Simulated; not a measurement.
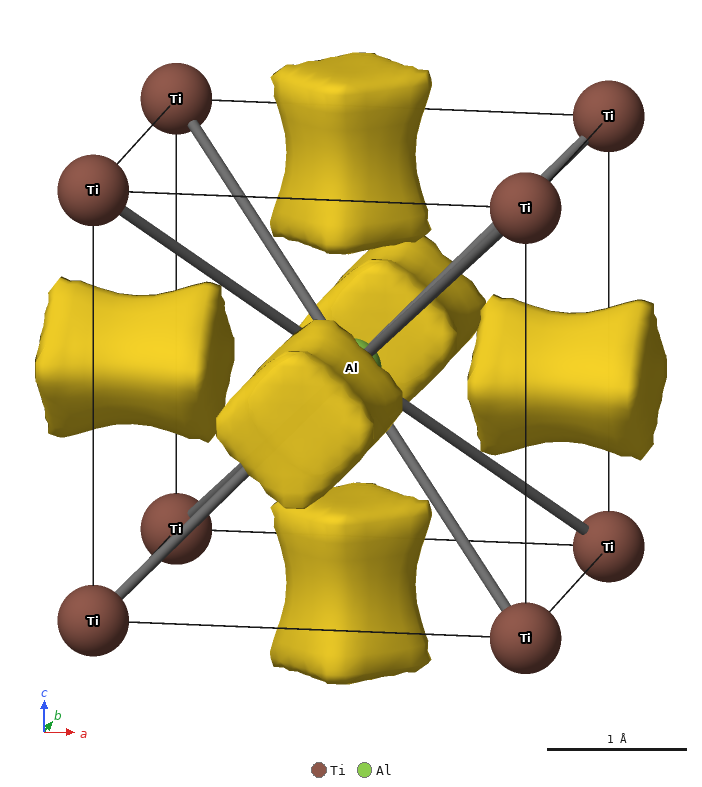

Figure 1: TiAl. Isosurface of the electron localisation function at 0.65 (yellow), seen slightly off an axis. Core shells and regions of very low density are left out. Sticks mark near contacts.

Space group Pm-3m; a cell that goes back to a database of computed crystals (as listed there, or changed since), not necessarily the ambient phase; computed without spin polarisation.

The calculation used an electronic-structure code, DFT r2SCAN, scalar-relativistic, plane waves, PAW.

In a PAW calculation such maps are meaningful between the atoms, not at the nuclei.

### Describe the localisation domains.

The ELF exceeds this value in three pockets between the atoms, centred on no nucleus (multi-centre or interstitial), counted in one cell of 2 atoms. Regions shared between cells count once.

Values along some short contacts:
Ti–Al (2.75 Å): the ELF is about 0.25 at the midpoint: no localised pair shows between them.

### Does the calculation give a band gap?

It is gapless in this calculation (a metal or semimetal).

Timing: the r2SCAN single point behind this (2 atoms in its input) took 11 s of wall time on one thread of Intel Xeon Platinum 8488C (Sapphire Rapids), with a peak memory of 0.55 GiB. The host was shared, so the time is rough. The program was a development build.
